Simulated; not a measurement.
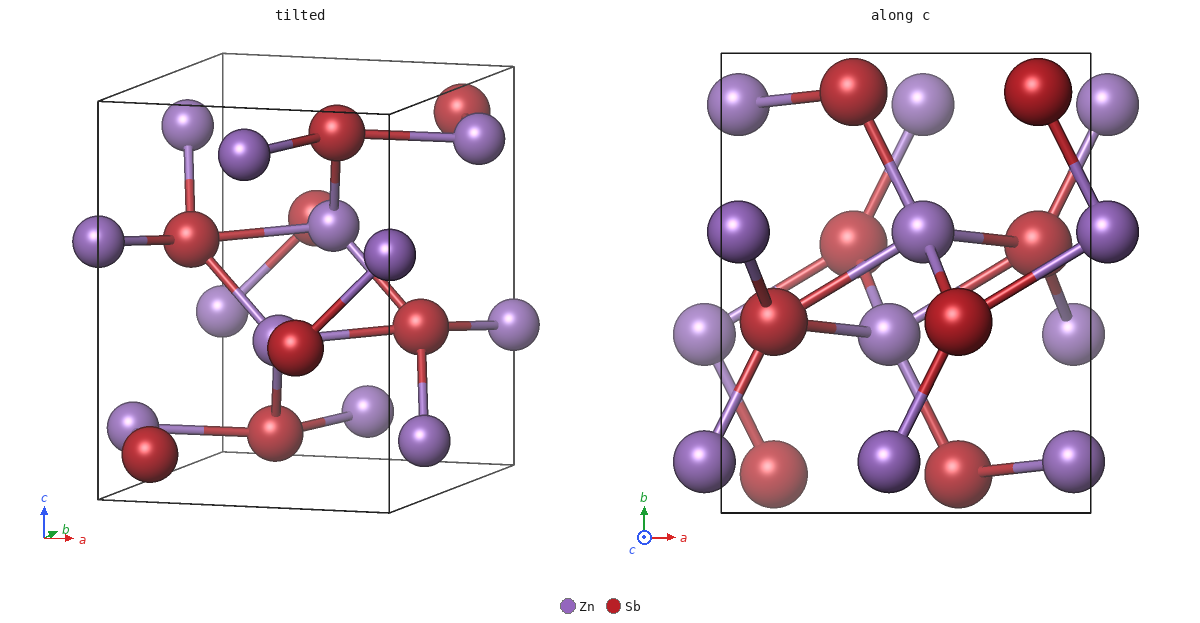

We look at a ball-and-stick model of the crystal slightly off an axis and along the c axis. The conventional unit cell is drawn as a box.

Cell dimensions are a = 6.292 Å, b = 7.833 Å, c = 8.212 Å, α = 90.00°, β = 90.00°, γ = 90.00°.

Treated as bonds: Sb–Sb up to 3.22 Å, Sb–Zn up to 3.36 Å (cut-off distances).

Q: Which compound is drawn?

A: ZnSb. The cell holds 8 Zn, 8 Sb, counting shared atoms by their share.

Q: State the space group and its number.

A: Pbca (No. 61), with Zn on 8c and Sb on 8c.

Q: Does the bonding give isolated units, chains, sheets or a framework?

A: The bonds build a three-dimensional framework.

The picture shows a structure as deposited in the Crystallography Open Database, scaled to 103.6 % of the listed volume; the geometry isn't optimised. A calculation with the program used it as input.

Time and hardware: the run behind this (16 atoms in its input) needed 5.2 min of wall time on one thread (processor not recorded). The program was a development build.
